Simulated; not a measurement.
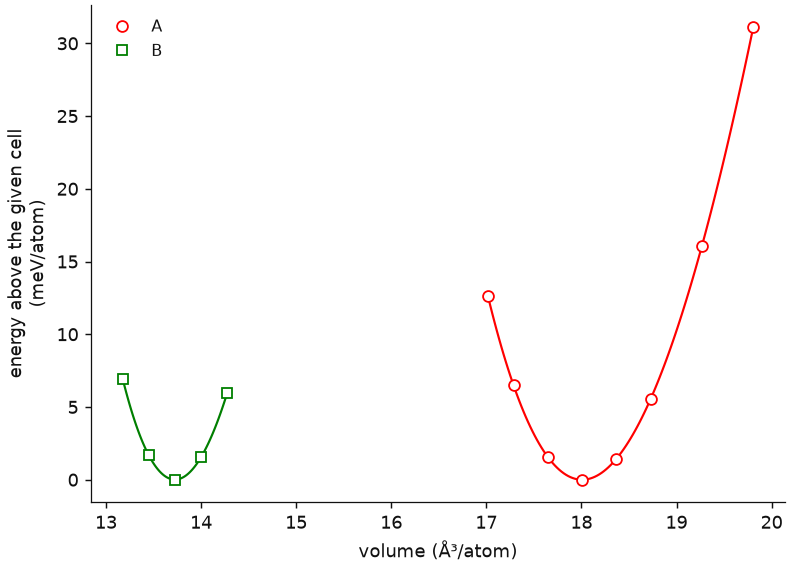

The figure compares two calculations of the energy against volume, each curve from its own zero. The first is for PbF₂, space group Fm-3m (No. 225) (cell built by us, not taken from a database).

The cell holds 3 atoms.

Calculation: plane-wave density functional theory, PAW datasets, Gaussian smearing 0.05 eV: equation of state, the given cell scaled in volume with shape and atoms relaxed at each volume (as far as symmetry leaves them free); third-order Birch-Murnaghan fit. Level: PBE, no spin polarisation.

PAW set soft_2; wave cutoff 420 eV; k mesh 10×10×10; symmetry use detected.

In the second, Pb is replaced by Cd on all its sites, which gives CdF₂ in the same structure. The second calculation uses k mesh 12×12×12.

Which of A and B is the second calculation, and what did the change do?

Answer. B. The equilibrium volume falls from 18.01 to 13.72 Å³/atom (−24 %) and the bulk modulus rises from 66.5 to 93.3 GPa (+40 %).

V0 and the bulk modulus come from third-order Birch–Murnaghan fits.

Timing: 13 of the runs behind this (PBE single point; inputs of 3 atoms) needed 0.39 to 13 s of wall time each (median 1.5 s), on 2 to 4 threads of AMD EPYC 9R45 (Zen 5) or Arm Neoverse V1. The hosts were shared with other jobs. The program was a development build.
